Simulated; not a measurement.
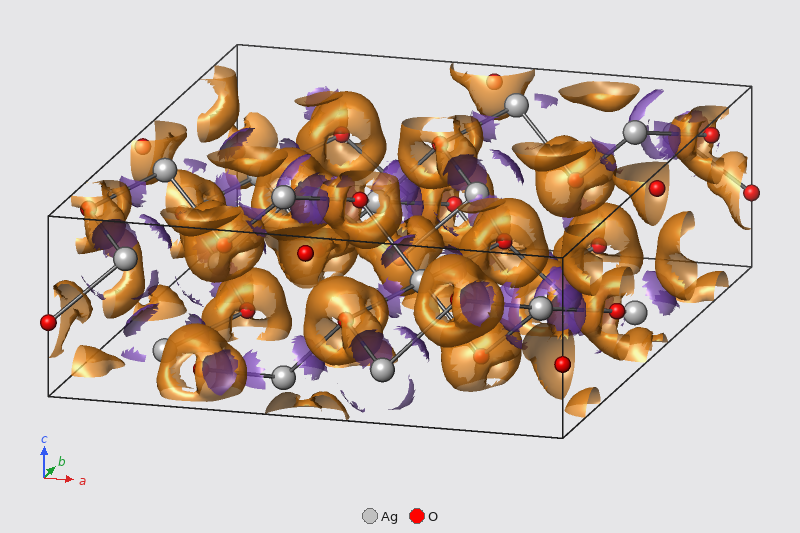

Figure 1: Ag$_{2}$O$_{3}$. Density of the crystal less the densities of its Ag sublattice and of the rest (O), each computed alone with the atoms in place (the rest with spin, the Ag sublattice without): orange surfaces at +0.08 and purple ones at −0.08 e/Å³, in the conventional cell seen slightly off an axis (the regions close to the nuclei are left out). Cores are masked to 0.9 Å (Ag) and 0.6 Å (O).

Space group Fdd2; the calculation finds a residual pressure of about 6 GPa at this fixed cell.

These are results of an electronic-structure code, DFT PBE, scalar-relativistic, plane waves, PAW, not measurements.

In a PAW calculation such maps are meaningful between the atoms, not at the nuclei.

The calculation's input:

```
crystal:
  lattice:
    - [0.0, 0.0, 3.6638]
    - [5.245, 0.0, 1.8319]
    - [0.0, 6.4345, 1.8319]
  atoms:
    - { symbol: Ag, position: [0.4142, 0.765, 0.4066] }
    - { symbol: Ag, position: [0.5858, 0.235, 0.5934] }
    - { symbol: Ag, position: [0.5708, 0.265, 0.0934] }
    - { symbol: Ag, position: [0.9292, 0.735, 0.9066] }
    - { symbol: O, position: [0.1598, 0.5, 0.5] }
    - { symbol: O, position: [0.4098, 0.0, 0.0] }
    - { symbol: O, position: [0.0684, 0.9666, 0.666] }
    - { symbol: O, position: [0.701, 0.0334, 0.334] }
    - { symbol: O, position: [0.4844, 0.4666, 0.834] }
    - { symbol: O, position: [0.785, 0.5334, 0.166] }
basis:
  ecutwfc: 500
  fft_grid_basis: typed
kpoints:
  mp_grid: { grid: [8, 8, 8] }
hamiltonian:
  xc: pbe
scf:
  occupations: { method: gaussian, width: 0.05 }
output:
  forces: true
  stress: true
  eigenvalues: true
  bader: true
  write_density: true
  volumetric_format: npy
  elf: true
```

Command:

```sh
dft run input.yaml --threads 2 --pin off --max-ram 4096MiB --backend cpu --events-out ev --progress --plain --runs-dir out
```

The picture shows the conventional cell (a = 10.49 Å, b = 12.87 Å, c = 3.66 Å, α = 90.00°, β = 90.00°, γ = 90.00°).

### Which way does charge flow, and where does it go?

Over the whole cell, outside the masked cores, the largest gain lies at the edge of the masked core of O, and the largest loss lies at the edge of the masked core of Ag.
- About 0.6 e is rearranged for each Ag atom.
- By Bader's partition Ag carries +1.18 e, so it gives electrons to the rest.

### How much energy binds the Ag sublattice to the rest, with both frozen?

E(crystal) − E(Ag sublattice) − E(rest) is −4.7 eV for each Ag atom (negative: bound). The references are the frozen sublattices, not the elements, so this isn't a formation energy. A moment in a sublattice run without spin would make it less negative.

Timing: 3 timed runs behind this (inputs of 4 to 10 atoms) took 11 to 43 s of wall time each, on 2 threads of AMD EPYC 9R45 (Zen 5). The hosts were shared, and the program was a development build.
